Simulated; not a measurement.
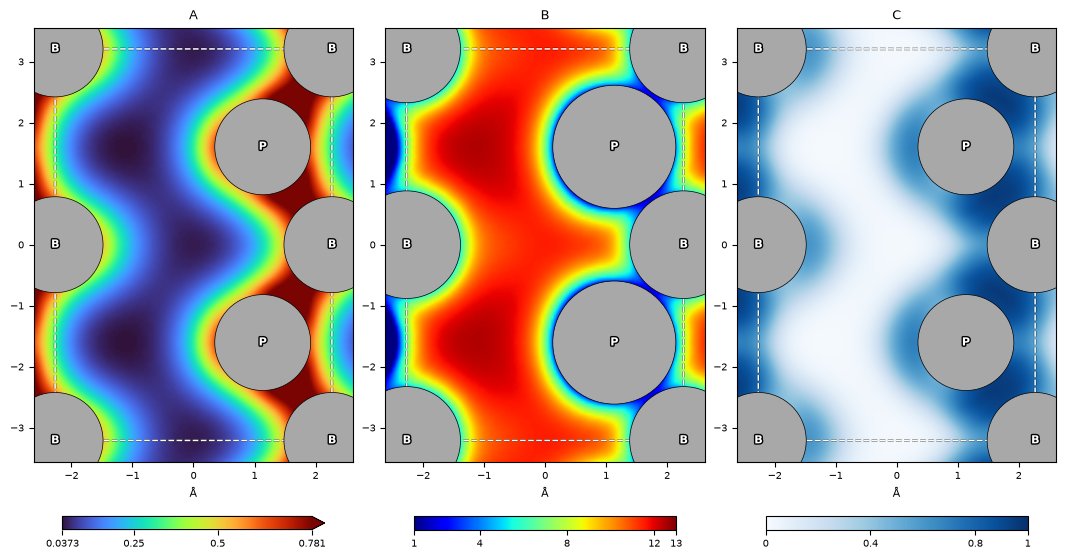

BP: 3 fields on the (011̄) plane of the conventional cell, with unlabelled colour scales. Grey discs cover the atomic cores.

Space group F-43m; changed on purpose from its base cell (all atoms moved at random, sigma 0.05 A a component, cell strained at random, sigma 0.01; relaxed back).

These are results of DFT r2SCAN, scalar-relativistic, plane waves, PAW, not measurements.

**Match the panels to the quantities (electron localisation function, electrostatic potential energy of an electron and valence pseudo-density).**

Panel A: valence pseudo-density. Panel B: electrostatic potential energy of an electron (low next to the atoms, rising into the space between them). Panel C: electron localisation function.

The r2SCAN cell relaxation behind this (2 atoms in its input) needed 2.8 min of wall time on one thread of Intel Xeon Platinum 8259CL (Skylake/Cascade Lake), with a peak memory of 0.63 GiB. The host was shared, and the program was a development build.
